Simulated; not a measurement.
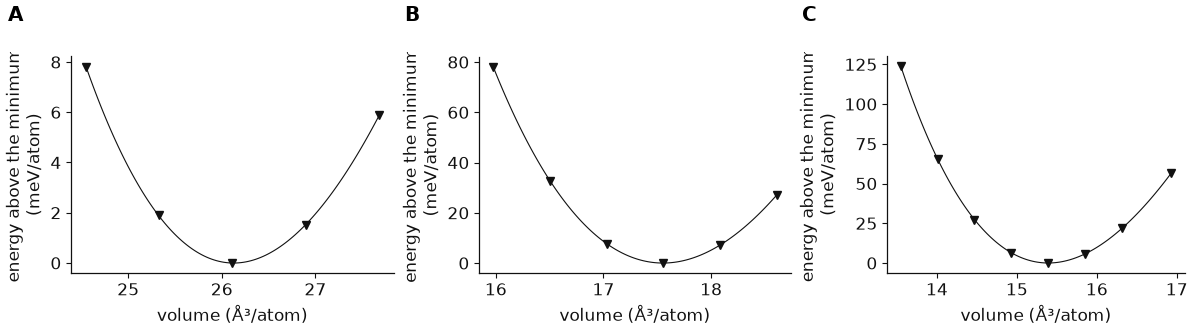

Each panel shows the energy above the minimum against volume for one of these solids: Hf₃Si₂, P4/mbm (No. 127); NaTl, Fd-3m (No. 227); TaGa₃, I4/mmm (No. 139).

Computed with an electronic-structure code: third-order Birch-Murnaghan fit to density functional energies at scaled volumes of the given relaxed cell, shape and atoms relaxed at each volume (as far as symmetry leaves them free); energies count from the fitted minimum; plane waves with PAW datasets, Γ-centred k mesh. Level: PBEsol, no spin polarisation.

Match the panels to the solids.

A is NaTl (energy above the minimum from 0.0 meV/atom to 7.8 meV/atom, V0 26.13 Å³/atom, B0 23 GPa); B is Hf₃Si₂ (energy above the minimum from 0.0 meV/atom to 78.1 meV/atom, V0 17.55 Å³/atom, B0 151 GPa); C is TaGa₃ (energy above the minimum from 0.0 meV/atom to 124.2 meV/atom, V0 15.39 Å³/atom, B0 141 GPa).

Cost: 19 of the runs behind this (inputs of 4 to 10 atoms) took 7.8 s to 5.5 min of wall time each (median 1.9 min), on 1 to 2 threads of Arm Neoverse V1 or Arm Neoverse V2. The hosts were shared, so the times are rough. The program was a development build.
